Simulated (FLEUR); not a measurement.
# Energy of AlN along an even scaling of the cell

System: AlN (2 atoms in the cell).
Method: Kohn-Sham DFT of a periodic cell, LDA, all-electron, no spin polarisation (FLEUR MaX-R8.1 (later development tree)).

The 5 runs differ only in the geometry, by an even scaling of the cell at fixed fractional positions. The structure derives from a Materials Project entry.

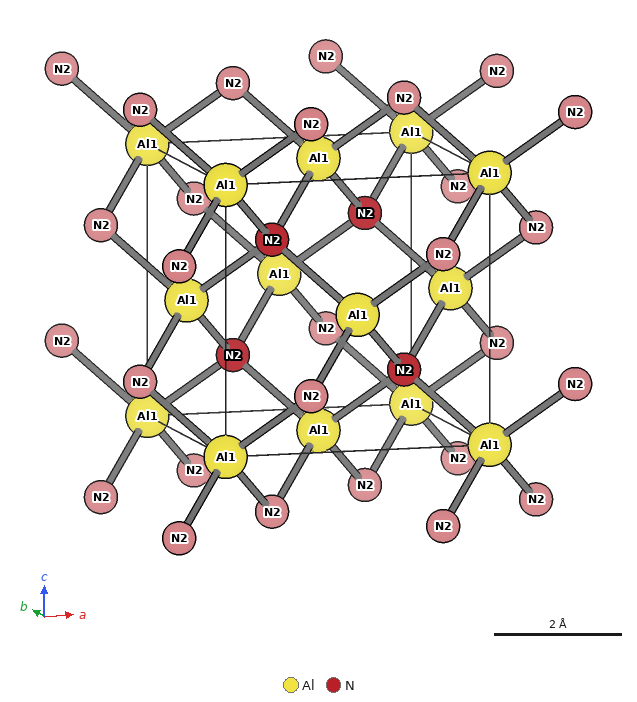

Figure 1. The structure of run 3 (ball-and-stick view of the cell 4 times as large as that of the calculation, set on its symmetry axes, seen slightly off an axis; neighbours outside the cell are drawn fainter; atoms are numbered from 1 in the order of the input).

## Input of run 3
```
<?xml version="1.0" encoding="UTF-8" standalone="no"?>
<fleurInput fleurInputVersion="0.39">
   <comment>
      AlN                                                                                                 
   </comment>
   <calculationSetup>
      <cutoffs Kmax="5.7" Gmax="17.7" GmaxXC="17.7" numbands="0"/>
      <scfLoop itmax="60" minDistance="0.00001" maxIterBroyd="15" imix="Anderson" alpha="0.05" precondParam="0.0" spinf="2.0" sdNocoIR="T"/>
      <coreElectrons ctail="T" frcor="F" kcrel="0" coretail_lmax="0"/>
      <xcFunctional name="vwn" relativisticCorrections="F"/>
      <magnetism jspins="1"/>
      <soc l_soc="F" theta="0.0" phi="0.0" spav="F"/>
      <expertModes spex="0" secvar="F"/>
      <geometryOptimization l_f="F" forcealpha="1.0" forcemix="BFGS" epsdisp="0.00001" epsforce="0.00001"/>
      <ldaU l_linMix="F" mixParam="0.05" spinf="1.0"/>
   </calculationSetup>
   <cell>
      <bzIntegration valenceElectrons="16.0" mode="hist" fermiSmearingEnergy="0.00183747">
         <kPointListSelection listName="default-1"/>
         <!-- k-points included here -->
         <xi:include xmlns:xi="http://www.w3.org/2001/XInclude" href="kpts.xml"> </xi:include>
      </bzIntegration>
      <!-- symmetry operations included here -->
      <xi:include xmlns:xi="http://www.w3.org/2001/XInclude" href="sym.xml"> </xi:include>
      <bulkLattice scale="1.0000000000">
         <bravaisMatrix>
            <row-1>    0.0000000000000000     4.1271496855342669     4.1271496855342669</row-1>
            <row-2>    4.1271496855342669     0.0000000000000000     4.1271496855342669</row-2>
            <row-3>    4.1271496855342669     4.1271496855342669     0.0000000000000000</row-3>
         </bravaisMatrix>
      </bulkLattice>
   </cell>
   <atomSpecies>
      <species name="Aluminum (Al)" element="Al" atomicNumber="13">
         <mtSphere radius="1.72" gridPoints="585" logIncrement="0.019"/>
         <atomicCutoffs lmax="8" lnonsphr="8"/>
         <electronConfig flipSpins="F">
            <coreConfig>(1s1/2)</coreConfig>
            <valenceConfig>(2s1/2) (2p1/2) (2p3/2) (3s1/2) (3p1/2) (3p3/2)</valenceConfig>
            <stateOccupation state="(3p1/2)" spinUp="0.166667" spinDown="0.166667"/>
            <stateOccupation state="(3p3/2)" spinUp="0.333333" spinDown="0.333333"/>
         </electronConfig>
         <energyParameters s="3" p="3" d="3" f="4"/>
         <lo type="SCLO" l="0" n="2" eDeriv="0"/>
         <lo type="SCLO" l="1" n="2" eDeriv="0"/>
         <lo type="SCLO" l="2" n="3" eDeriv="2"/>
         <lo type="SCLO" l="3" n="4" eDeriv="2"/>
      </species>
      <species name="Nitrogen (N)" element="N" atomicNumber="7">
         <mtSphere radius="1.49" gridPoints="509" logIncrement="0.021"/>
         <atomicCutoffs lmax="8" lnonsphr="8"/>
         <electronConfig flipSpins="F">
            <coreConfig>(1s1/2)</coreConfig>
            <valenceConfig>(2s1/2) (2p1/2) (2p3/2)</valenceConfig>
            <stateOccupation state="(2p1/2)" spinUp="0.500000" spinDown="0.500000"/>
            <stateOccupation state="(2p3/2)" spinUp="1.000000" spinDown="1.000000"/>
         </electronConfig>
         <energyParameters s="2" p="2" d="3" f="4"/>
         <lo type="SCLO" l="0" n="2" eDeriv="2"/>
         <lo type="SCLO" l="1" n="2" eDeriv="2"/>
         <lo type="SCLO" l="2" n="3" eDeriv="2"/>
      </species>
   </atomSpecies>
   <atomGroups>
      <atomGroup species="Aluminum (Al)">
         <relPos label="                   1">.0000000000 .0000000000 .0000000000</relPos>
         <force calculate="T" relaxXYZ="TTT"/>
      </atomGroup>
      <atomGroup species="Nitrogen (N)">
         <relPos label="                   2">1.000/4.000 1.000/4.000 1.000/4.000</relPos>
         <force calculate="T" relaxXYZ="TTT"/>
      </atomGroup>
   </atomGroups>
   <output dos="F" band="F" slice="F">
      <checks vchk="F" cdinf="F"/>
      <bandDOS minEnergy="-.5*Htr" maxEnergy="0.5*Htr" sigma="0.015" storeEVData="T"/>
      <vacuumDOS vacdos="F" integ="F" star="F" nstars="0" locx1="0.0" locy1="0.0" locx2="0.0" locy2="0.0" nstm="0" tworkf="0.0"/>
      <unfoldingBand unfoldBand="F" supercellX="1" supercellY="1" supercellZ="1"/>
      <plotting iplot="0" polar="F">
         <plot TwoD="T" vec1="  1.0  0.0  0.0" vec2="  0.0  1.0  0.0" vec3="  0.0  0.0  1.0" zero="  0.0  0.0  0.0" file="plot"/>
      </plotting>
      <chargeDensitySlicing numkpt="0" minEigenval="0.0" maxEigenval="0.0" nnne="0" pallst="F"/>
      <specialOutput eonly="F"/>
      <moessbauerParams electricFieldGradient="T" isomerShift="T" coreHyperfine="T" valenceHyperfine="T"/>
      <magneticCircularDichroism mcd="F" energyLo="-10.0" energyUp="0.0"/>
   </output>
  <!-- We include the file relax.xml here to enable relaxations (see documentation) -->
  <xi:include xmlns:xi="http://www.w3.org/2001/XInclude" href="relax.xml"> <xi:fallback/> </xi:include>
</fleurInput>
```

Command:
```bash
inpgen -f crystal.txt -profile fastHighL; fleur_MPI
```

Run 2 has the same physical settings and fractional positions; its lattice vectors (Å) are:
```
   0.000000    2.154477    2.154477
   2.154477    0.000000    2.154477
   2.154477    2.154477    0.000000
```

## Results, with one run withheld

```csv
run,volume per atom (Å³),"free energy per atom, from the lowest run given (meV)",gap on the mesh (eV)
1,9.792,10.94,3.26
2,10.001,?,?
3,10.417,0.00,3.24
4,10.834,19.20,3.22
5,11.042,35.29,3.21
```

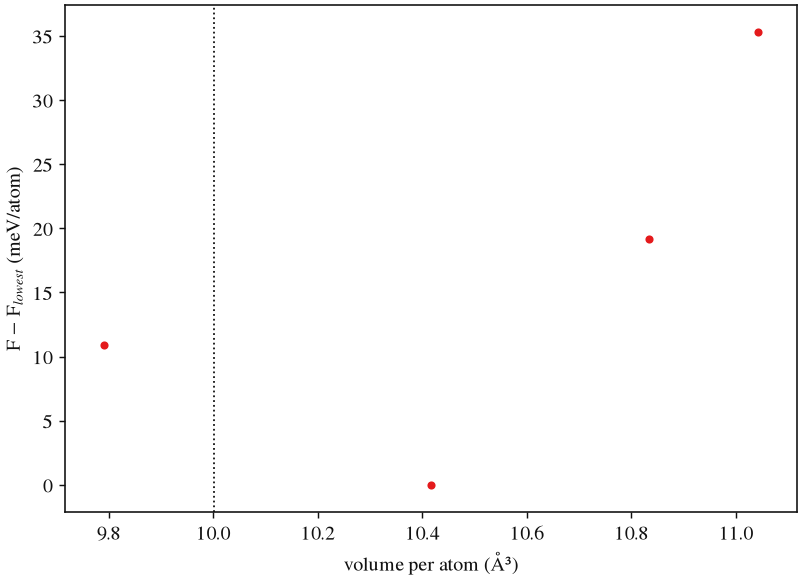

Figure 2. Free energy per atom of the runs given; the dotted line marks run 2.

Estimate the energy of run 2 from the others.

A quadratic polynomial in V^(−2/3) (the Birch–Murnaghan form), fitted to the 4 runs given, misses them by at most 0.02 meV per atom. With x = V^(−2/3) − 0.20851 Å⁻², it reads F = 2.4101 − 2500.5 x + 3.3648e+05 x² (meV per atom). At run 2 it gives 1.22 meV per atom, and the run itself gives 1.26. The fit has its minimum at 10.228 Å³ per atom, where V d²F/dV² gives 211 GPa: the bulk modulus at this level, since symmetry fixes the shape and the positions. The gap on the mesh goes, without turning, from 3.26 eV in run 1 to 3.21 eV in run 5; run 2 has 3.26 eV. These are gaps of this functional on this mesh, which can miss the band edges; they aren't the measured gap.

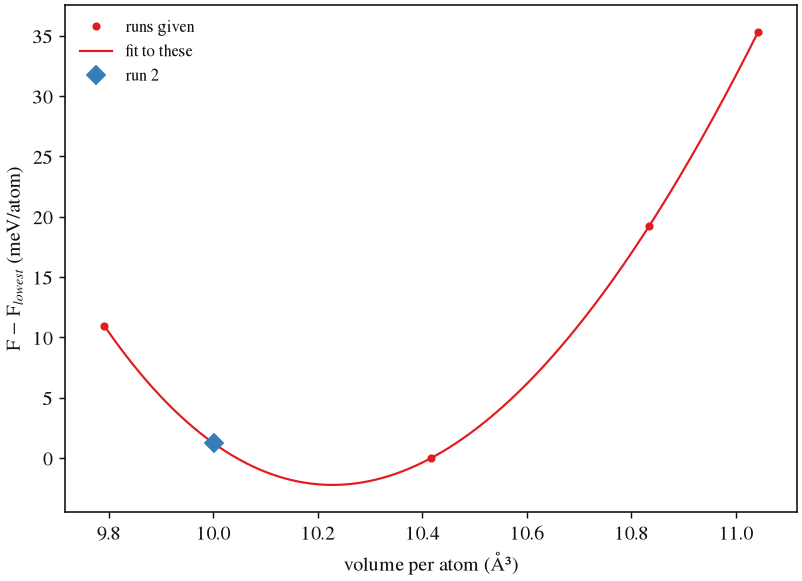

Figure 3. The fit and the withheld run.

## Output (run 2)
```
Welcome to FLEUR        (www.flapw.de)
      MaX-Release 8.1          (www.max-centre.eu)

 ========== k-point set info ==========
 Selected k-point list: default-1
 k-point list type: mesh
 10 x 10 x 10
 Number of k points: 47

 ------------Calculation Setup---------------------------
 Number of MPI-tasks      :            1
 Number of PE/node        :            1
 Number of OMP-threads    :            1
 Most efficient MPI parallelization for:
           1          47
 Additional eigenvalue parallelization possible
 Number of basis functions:          500
 Approximate size of matrices (H+S) per k-point:         0.007 GB
 --------------------------------------------------------

 Iteration:     1   Distance:      29.33265743 me/bohr^3

 Iteration:     2   Distance:      25.42989348 me/bohr^3

 Iteration:     3   Distance:       8.58407582 me/bohr^3

 Iteration:     4   Distance:       5.20302280 me/bohr^3

 Iteration:     5   Distance:       0.75641424 me/bohr^3

 Iteration:     6   Distance:       0.38718686 me/bohr^3

 Iteration:     7   Distance:       0.20671492 me/bohr^3

 Iteration:     8   Distance:       0.03501083 me/bohr^3

 Iteration:     9   Distance:       0.01665752 me/bohr^3

 Iteration:    10   Distance:       0.00050045 me/bohr^3

 Iteration:    11   Distance:       0.00092402 me/bohr^3

 Iteration:    12   Distance:       0.00001558 me/bohr^3

 Iteration:    13   Distance:       0.00000723 me/bohr^3

 ********************************************************************
 Run finished successfully
 Stop message:
   all done
 ********************************************************************
```

Cost: 5 timed runs behind this (LDA equation of state; inputs of 2 atoms) needed 80 s to 1.7 min of wall time each (median 92 s), on one thread of Arm Neoverse V1. The hosts were shared with other jobs.
